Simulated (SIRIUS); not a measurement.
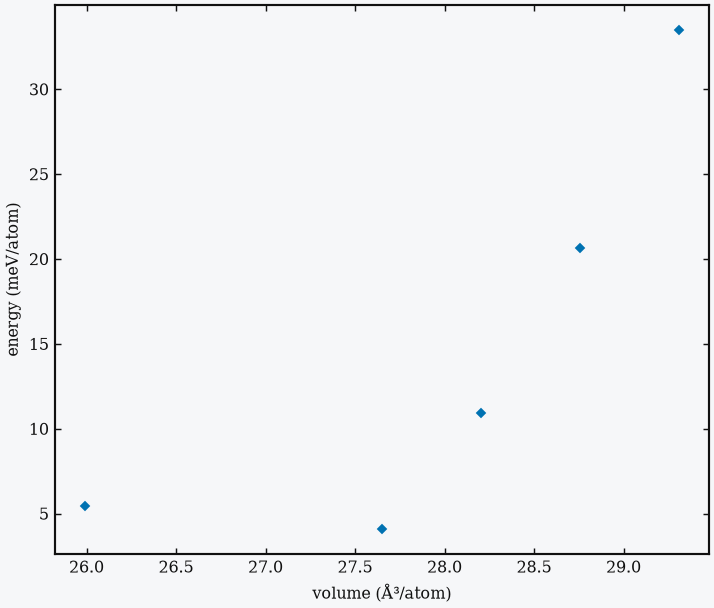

The figure shows the energy against volume for Sn, space group I4_1/amd (No. 141).

Structure:
```
Sn
1.0
    -2.94014    2.94014    1.59930
     2.94014   -2.94014    1.59930
     2.94014    2.94014   -1.59930
Sn
2
Direct
  0.00000 0.00000 0.00000
  0.75000 0.25000 0.50000
```

Calculation (SIRIUS 7.12.0): all-electron LAPW DFT, no spin polarisation; energies at scaled volumes of the given cell, shape and fractions fixed, counted from the fit's minimum, third-order Birch-Murnaghan fit. Level: PBEsol.

k mesh 9×9×9; occupations Fermi–Dirac; smearing width 0.05 eV; potentials all electron FP LAPW; program settings basis apw+lo standard, gk cutoff 3.31 1/bohr, pw cutoff 20 1/bohr.

The points at volume 26.54 Å³/atom and 27.10 Å³/atom are left out of the plot. What values does the calculation give there?

| volume (Å³/atom) | energy (meV/atom) |
| --- | --- |
| 26.54 | 0.54 |
| 27.10 | 0.37 |

Caveats: the atomic fractions, and in a volume scan the shape, are frozen while scaling, which makes layered, chain and framework solids too stiff.

Time and hardware: the PBEsol equation of state behind this (2 atoms in its input) took 8.8 min (wall time) on one thread of Arm Neoverse V1. The host was shared, so the time is rough.
